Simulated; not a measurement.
**Run report: Li₈Nb₇O₂₄ (charge −2), single-point calculation (part 2 of 2)**

Li₈Nb₇O₂₄ (defect cell, 39 atoms in the cell, total charge −2); DFT PBE, scalar-relativistic, plane waves, PAW, spin-polarised; cutoff 420 eV, 3×3×3 k-mesh, Gaussian smearing of 0.05 eV, collinear spins. The structure derives from an entry of the Crystallography Open Database.

### Output, continued
```
  k-point 0 ↑: bands = ["-47.7780", "-47.7177", "-47.6922", "-47.5122", "-47.2890", "-47.2523", "-47.2108", "-36.0340", "-36.0052", "-35.8824", "-35.7974", "-35.7625", "-35.6741", "-35.4766", "-34.7920", "-24.0790", "-24.0628", "-24.0253", "-24.0103", "-23.9636", "-23.9562", "-23.8687", "-23.8445", "-23.8314", "-23.7906", "-23.7544", "-23.7306", "-23.6238", "-23.5763", "-23.5277", "-23.5122", "-23.5007", "-23.4700", "-23.4593", "-23.4462", "-23.3719", "-10.5691", "-10.2670", "-10.1957", "-10.0867",
      "-9.9857", "-9.9413", "-9.8932", "-9.8751", "-9.7578", "-9.4864", "-9.2345", "-9.0702", "-8.9436", "-8.9332", "-8.8929", "-8.8397", "-8.8051", "-8.7578", "-8.7327", "-8.6734", "-8.6329", "-8.5502", "-8.4438", "-8.1851", "1.6393", "1.6960", "1.7732", "1.8855", "1.8964", "1.9119", "2.0085", "2.0656", "2.1274", "2.3327", "2.3578", "2.4565", "2.6115", "2.6408", "2.8229", "3.3057", "3.6343", "3.6900", "3.7911", "3.8307",
      "3.9185", "4.0414", "4.1338", "4.2026", "4.2819", "4.3225", "4.3985", "4.4290", "4.4622", "4.5257", "4.5912", "4.6507", "4.6972", "4.8129", "4.8346", "4.9259", "5.0108", "5.0194", "5.0912", "5.1913", "5.1997", "5.2508", "5.3097", "5.3943", "5.4361", "5.4643", "5.4880", "5.5593", "5.5921", "5.7096", "5.7919", "5.8572", "5.8817", "5.9318", "6.0658", "6.0732", "6.1551", "6.1757", "6.1969", "6.2394",
      "6.2492", "6.3409", "6.4350", "6.4802", "6.5370", "6.5688", "6.6602", "6.8534", "6.8837", "6.9775", "7.0469", "7.2489", "9.5193", "9.6025", "9.7306", "10.3132", "10.3663", "10.4136", "10.6627", "10.8005", "10.9735", "11.0809", "11.3524", "11.4666", "11.6510", "11.7100", "11.9536", "12.0316", "12.0996", "12.1748", "12.2761", "12.2914", "12.5322", "13.9601", "14.0792", "14.1837", "14.3977", "14.4273", "14.5208", "14.8326",
      "14.9849", "15.0093", "15.3494", "16.0444", "16.2789", "16.8026", "16.9202", "16.9691", "17.1879", "17.2918", "17.3794"]
  k-point 1 ↑: bands = ["-47.7780", "-47.7175", "-47.6924", "-47.5122", "-47.2890", "-47.2523", "-47.2109", "-36.0340", "-36.0052", "-35.8824", "-35.7974", "-35.7625", "-35.6741", "-35.4766", "-34.7920", "-24.0786", "-24.0178", "-24.0113", "-24.0069", "-23.9587", "-23.9555", "-23.9001", "-23.8657", "-23.8329", "-23.7802", "-23.7490", "-23.7183", "-23.6265", "-23.5762", "-23.5447", "-23.5162", "-23.5117", "-23.4700", "-23.4660", "-23.4463", "-23.3810", "-10.4294", "-10.2444", "-10.1161", "-10.0333",
      "-9.9468", "-9.9124", "-9.8458", "-9.7748", "-9.5643", "-9.5415", "-9.2619", "-9.2144", "-9.1688", "-9.0125", "-8.9176", "-8.8995", "-8.8569", "-8.8103", "-8.7588", "-8.7341", "-8.6566", "-8.5878", "-8.4336", "-8.1793", "1.7274", "1.8336", "1.8697", "1.9742", "2.0482", "2.1485", "2.2717", "2.2927", "2.3410", "2.4615", "2.5259", "2.6178", "2.6953", "2.9179", "3.0688", "3.1318", "3.2079", "3.2393", "3.4076", "3.5282",
      "3.6930", "3.8003", "3.9269", "4.0785", "4.1353", "4.2121", "4.3171", "4.3563", "4.4773", "4.5308", "4.6275", "4.7245", "4.7457", "4.8196", "4.8608", "4.8945", "4.9196", "5.0609", "5.0977", "5.1677", "5.2130", "5.2633", "5.3107", "5.3547", "5.4303", "5.4580", "5.5166", "5.5709", "5.6396", "5.6831", "5.7489", "5.8756", "5.8823", "5.9458", "5.9814", "6.0032", "6.0549", "6.1418", "6.1969", "6.2300",
      "6.2676", "6.3698", "6.3982", "6.4874", "6.5563", "6.6075", "6.6446", "6.8174", "6.8926", "6.9910", "7.0502", "7.1435", "9.6424", "9.9456", "10.1489", "10.3426", "10.4506", "10.5145", "10.7074", "10.8536", "10.9826", "11.1053", "11.2765", "11.4583", "11.6595", "11.7291", "11.8641", "11.9846", "12.0352", "12.1160", "12.2328", "12.3139", "12.4530", "14.0159", "14.1522", "14.2750", "14.3698", "14.5313", "14.6832", "14.8248",
      "15.1555", "15.2262", "15.6357", "15.9256", "16.2014", "16.3283", "16.5886", "16.8088", "17.0225", "17.1134", "17.3057"]
  k-point 2 ↑: bands = ["-47.7780", "-47.7177", "-47.6921", "-47.5123", "-47.2890", "-47.2523", "-47.2109", "-36.0340", "-36.0052", "-35.8824", "-35.7974", "-35.7625", "-35.6741", "-35.4766", "-34.7920", "-24.0788", "-24.0627", "-24.0214", "-23.9774", "-23.9511", "-23.9413", "-23.8645", "-23.8436", "-23.8305", "-23.7910", "-23.7840", "-23.7383", "-23.6238", "-23.5782", "-23.5278", "-23.5135", "-23.5107", "-23.4854", "-23.4706", "-23.4468", "-23.3723", "-10.5064", "-10.1931", "-10.1204", "-10.0639",
      "-9.9609", "-9.8574", "-9.7477", "-9.7202", "-9.6665", "-9.4832", "-9.3554", "-9.2230", "-9.1247", "-9.0381", "-8.9847", "-8.9057", "-8.8529", "-8.8173", "-8.7703", "-8.6682", "-8.6521", "-8.5543", "-8.4443", "-8.1844", "1.6499", "1.7708", "1.8715", "1.9300", "1.9799", "2.1923", "2.2480", "2.2989", "2.3343", "2.4858", "2.5371", "2.6214", "2.7363", "2.8401", "3.0520", "3.1860", "3.2606", "3.3284", "3.4694", "3.5661",
      "3.7526", "3.8217", "3.9617", "4.0519", "4.1193", "4.1684", "4.3177", "4.3928", "4.4595", "4.5534", "4.5913", "4.6312", "4.6987", "4.7795", "4.8271", "4.9160", "4.9985", "5.0299", "5.1122", "5.1600", "5.2065", "5.2383", "5.2763", "5.3241", "5.4031", "5.5352", "5.5520", "5.6209", "5.6842", "5.7246", "5.7882", "5.8385", "5.8879", "5.9506", "5.9959", "6.0435", "6.1131", "6.1288", "6.2162", "6.2313",
      "6.2730", "6.3672", "6.3872", "6.4427", "6.5050", "6.5429", "6.6630", "6.8328", "6.8758", "6.9884", "7.0147", "7.2449", "9.5472", "9.9999", "10.1232", "10.3183", "10.4075", "10.5018", "10.7461", "10.8712", "10.9431", "11.1264", "11.3534", "11.3805", "11.6108", "11.7274", "11.7841", "11.9384", "12.0633", "12.1717", "12.2007", "12.2624", "12.4824", "14.0563", "14.1636", "14.2525", "14.3880", "14.4383", "14.7261", "14.8133",
      "15.1551", "15.2427", "15.6582", "15.9454", "16.1215", "16.3645", "16.7265", "16.8364", "17.0694", "17.2170", "17.2921"]
  k-point 13 ↓: bands = ["-47.7792", "-47.7181", "-47.6948", "-47.5144", "-47.3060", "-47.2647", "-47.2188", "-36.0308", "-36.0063", "-35.8832", "-35.8006", "-35.7636", "-35.6768", "-35.4808", "-34.7962", "-24.0400", "-24.0124", "-24.0068", "-23.9774", "-23.9453", "-23.9400", "-23.9012", "-23.8772", "-23.8464", "-23.7855", "-23.7658", "-23.7112", "-23.6411", "-23.5935", "-23.5641", "-23.5493", "-23.5292", "-23.5020", "-23.4893", "-23.4821", "-23.3914", "-10.0958", "-9.9470", "-9.8905", "-9.8094",
      "-9.7336", "-9.7039", "-9.6416", "-9.5961", "-9.5105", "-9.2472", "-9.2186", "-9.1831", "-9.1404", "-9.1181", "-9.0761", "-8.9492", "-8.9270", "-8.8261", "-8.7901", "-8.7377", "-8.6872", "-7.7829", "-7.5402", "-7.2934", "2.2133", "2.2366", "2.3257", "2.3959", "2.4678", "2.5080", "2.5359", "2.5807", "2.6827", "2.7541", "2.8565", "2.9811", "3.0654", "3.1107", "3.1978", "3.2480", "3.3499", "3.3985", "3.4871", "3.5384",
      "3.5646", "3.6585", "3.7142", "3.8097", "3.8269", "3.9646", "4.0248", "4.0779", "4.1361", "4.1901", "4.2736", "4.3249", "4.4716", "4.5652", "4.6378", "4.7180", "4.7893", "4.8585", "4.9749", "5.0566", "5.1820", "5.2615", "5.4143", "5.5164", "5.6334", "5.7028", "5.7705", "5.8020", "5.9204", "5.9555", "5.9940", "6.0393", "6.1230", "6.1524", "6.1861", "6.2237", "6.2540", "6.2858", "6.3603", "6.4177",
      "6.4772", "6.5757", "6.6232", "6.7142", "6.8430", "6.9859", "7.2712", "7.7269", "7.8434", "7.8986", "8.0866", "8.3244", "10.2168", "10.3181", "10.5057", "10.5481", "10.5905", "10.7368", "10.8857", "10.9826", "11.0857", "11.2003", "11.3566", "11.4352", "11.5180", "11.5550", "11.6708", "11.8779", "11.9396", "12.0591", "12.1099", "12.1436", "12.2723", "14.3377", "14.5280", "14.5650", "14.7440", "14.8547", "14.9709", "15.2042",
      "15.2385", "15.4400", "15.7236", "15.8964", "16.0866", "16.1996", "16.4090", "16.5413", "16.7420", "16.8007", "16.9471"]
--- Löwdin populations: 39 sites ---
  site symbol       q [e]    m [muB]
     0     Li      2.2775    -0.0048
     1     Li      2.2696    -0.0015
     2     Li      2.2709    -0.0013
     3     Li      2.2732    -0.0016
     4     Li      2.2703    -0.0033
     5     Li      2.2668    -0.0031
     6     Li      2.2627    -0.0005
     7     Li      2.2799    -0.0057
     8     Nb     11.5304    -0.0063
     9     Nb     11.5408    -0.0052
    10     Nb     11.5138    -0.0064
    11     Nb     11.5531    -0.0187
    12     Nb     11.5447    -0.0427
    13     Nb     11.5330    -0.0318
    14     Nb     11.5052    -0.0012
    15      O      6.6753     0.0024
    16      O      6.6389     0.8429
    17      O      6.7098     0.0056
    18      O      6.6702     0.0149
    19      O      6.7074     0.0023
    20      O      6.7015     0.0028
    21      O      6.7889     0.6018
    22      O      6.6469     0.1540
    23      O      6.5855     0.9226
    24      O      6.7296     0.0142
    25      O      6.6775     0.0017
    26      O      6.6485     0.1520
    27      O      6.7067     0.0118
    28      O      6.7523     0.0182
    29      O      6.6848     0.0081
    30      O      6.7200     0.0535
    31      O      6.7273     0.0136
    32      O      6.6659     0.2260
    33      O      6.7315     0.0224
    34      O      6.6899     0.0058
    35      O      6.6911     0.0227
    36      O      6.6926     0.0010
    37      O      6.7073     0.0219
    38      O      6.6954     0.0340
  spilling = 0.005606 (of n_electrons = 261.000000)
--- Bader charges: 39 sites ---
  site symbol  charge [e]  shift [e]    m [muB]
     0     Li      0.8897     0.0010    -0.0005
     1     Li      0.8883     0.0009    -0.0001
     2     Li      0.8870     0.0009    -0.0003
     3     Li      0.8845     0.0010    -0.0002
     4     Li      0.8840     0.0010    -0.0009
     5     Li      0.8861     0.0010    -0.0007
     6     Li      0.8918     0.0008     0.0016
     7     Li      0.8866     0.0012    -0.0003
     8     Nb      2.7330     0.0044    -0.0027
     9     Nb      2.7296     0.0048    -0.0028
    10     Nb      2.7468     0.0040    -0.0005
    11     Nb      2.6971     0.0057    -0.0105
    12     Nb      2.6918     0.0059    -0.0250
    13     Nb      2.7065     0.0058    -0.0172
    14     Nb      2.7421     0.0051    -0.0006
    15      O     -1.2014     0.0023     0.0017
    16      O     -0.8884     0.0005     0.8114
    17      O     -1.2532     0.0019     0.0049
    18      O     -1.2010     0.0017     0.0149
    19      O     -1.2462     0.0021     0.0011
    20      O     -1.2211     0.0018     0.0023
    21      O     -1.0700     0.0006     0.5831
    22      O     -1.1323     0.0010     0.1504
    23      O     -0.8318     0.0004     0.8904
    24      O     -1.2598     0.0016     0.0123
    25      O     -1.2042     0.0023     0.0015
    26      O     -1.1391     0.0011     0.1526
    27      O     -1.2308     0.0015     0.0123
    28      O     -1.2122     0.0039     0.0191
    29      O     -1.2099     0.0017     0.0076
    30      O     -1.2264     0.0010     0.0508
    31      O     -1.2423     0.0016     0.0134
    32      O     -1.1379     0.0009     0.2200
    33      O     -1.1991     0.0040     0.0239
    34      O     -1.2148     0.0021     0.0057
    35      O     -1.2106     0.0016     0.0233
    36      O     -1.2154     0.0023     0.0007
    37      O     -1.2401     0.0015     0.0213
    38      O     -1.1571     0.0040     0.0360
  estimated error of the sums over rays = 5.0e-4 e
```

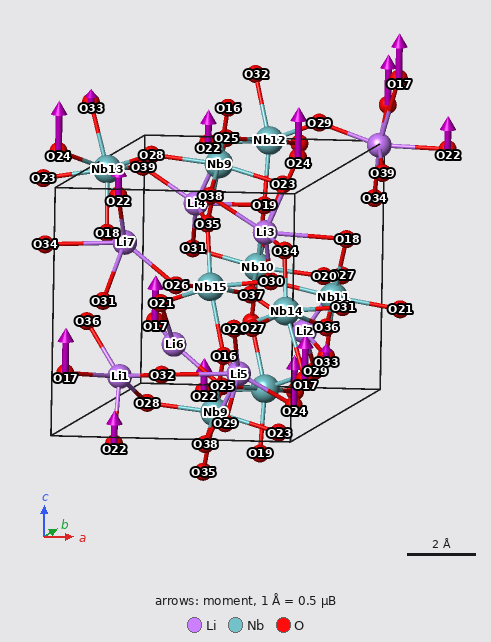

Magnetic moments of the sites as pink arrows (ball-and-stick view of the cell of the calculation, seen slightly off an axis; bonded neighbours outside the cell are drawn too; atoms are numbered from 1 in the order of the input); small moments hardly show. The run is collinear, so the axis drawn is arbitrary. Site moments: O24 (0.76 μB); O17 (0.68 μB); O22 (0.50 μB); O33 (0.20 μB); O23, O27 (0.14 μB). They are counted near the atoms and needn't add up to the moment of the cell.

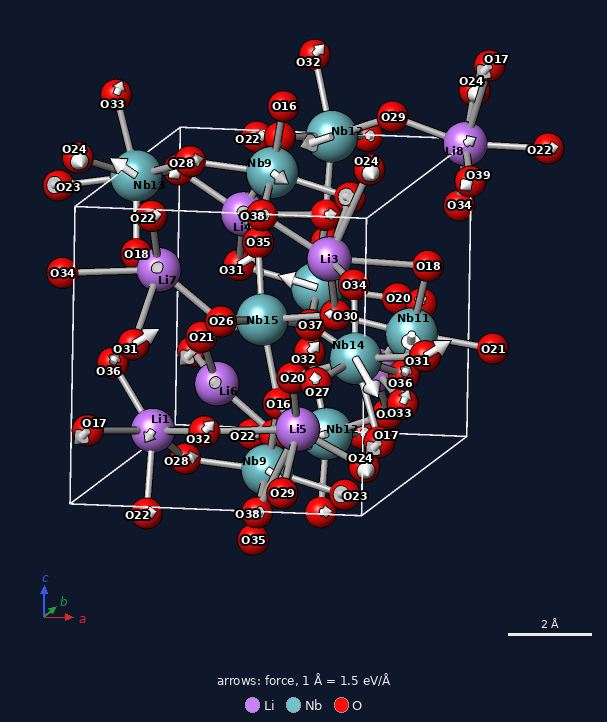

Forces on the atoms as white arrows (ball-and-stick view of the cell of the calculation, seen slightly off an axis; bonded neighbours outside the cell are drawn too; atoms are numbered from 1 in the order of the input). The largest act on Nb14 (2.11 eV/Å); Nb12 (1.60 eV/Å); Nb10 (1.54 eV/Å); Nb13 (1.23 eV/Å), among others. The geometry is not a stationary point of this energy.

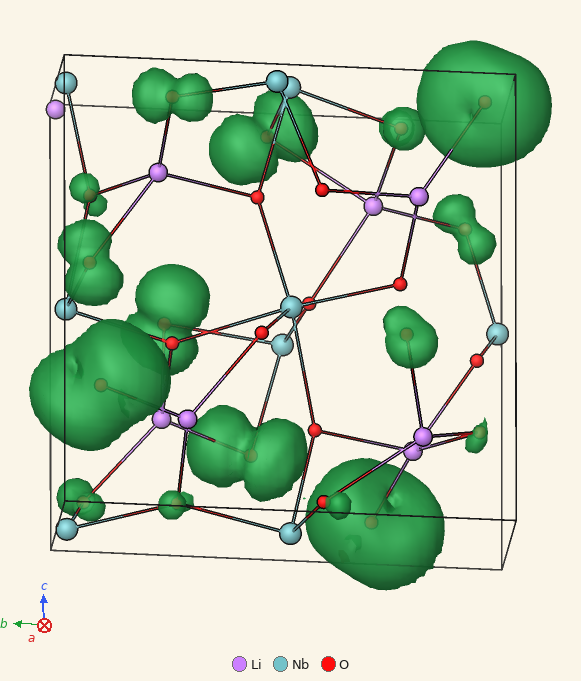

Isosurfaces of the magnetisation density (up minus down) at +0.02 (green) and −0.02 e/Å³ (red), seen at an oblique angle. Sticks mark near contacts. The outline is the calculation cell. The cell of the calculation (39 atoms) carries 3.0 μB net. The plotted fields are those of the smooth pseudo-waves, so they aren't physical inside the PAW spheres.

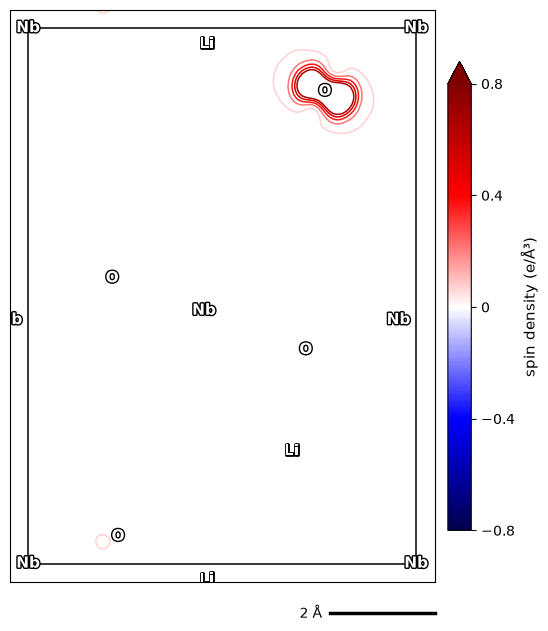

Spin density (up minus down) on the (101) plane of the calculation cell. The section cuts through Li, Nb and O sites. The cell of the calculation (39 atoms) carries 3.0 μB net.

Run time: a run of the calculation behind this (39 atoms in its input) took 4.3 min of wall time on 4 threads of Arm Neoverse V2, with a peak memory of 2.4 GiB. Launch command: `dft run input.yaml --threads 4 --pin off --max-ram 10240MiB --backend cpu --events-out ev --progress --plain --runs-dir out`. The host was shared, so the time is rough. The program was a development build.
